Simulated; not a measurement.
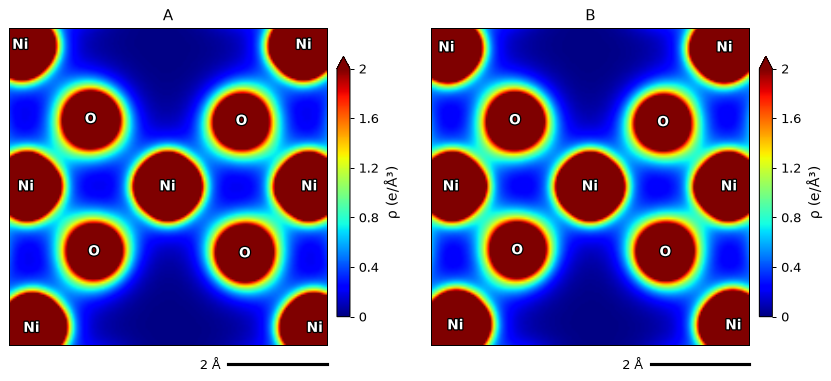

Ni3O4. The valence pseudo-density of two cells that differ in size and shape, on the (111) plane of each (indices in the axes of the calculation cell), at one length scale and on one colour scale: A has 9.8 Å³ an atom and B 9.2.

Space group Cmmm; a cell that goes back to a database of computed crystals (as listed there, or changed since), not necessarily the ambient phase; computed without spin polarisation.

Method: DFT PBEsol, scalar-relativistic, plane waves, PAW.

Core electrons are frozen (PAW), and the valence fields are smoothed inside the atomic spheres.

Question: What does the compression do to the bonding and the properties?

Answer: From the larger cell to the smaller, the shortest Ni–O contact goes from 1.89 to 1.86 Å, and the density at its midpoint from 0.78 to 0.84 e/Å³; the pressure goes from −9 to 3.6 GPa.

Time and hardware: of two timed runs behind this (PBEsol single point; inputs of 7 atoms), the shorter took 8.4 s of wall time and the longer 9.4 s, on 2 threads of AMD EPYC 9R45 (Zen 5). The hosts were shared, and the program was a development build.
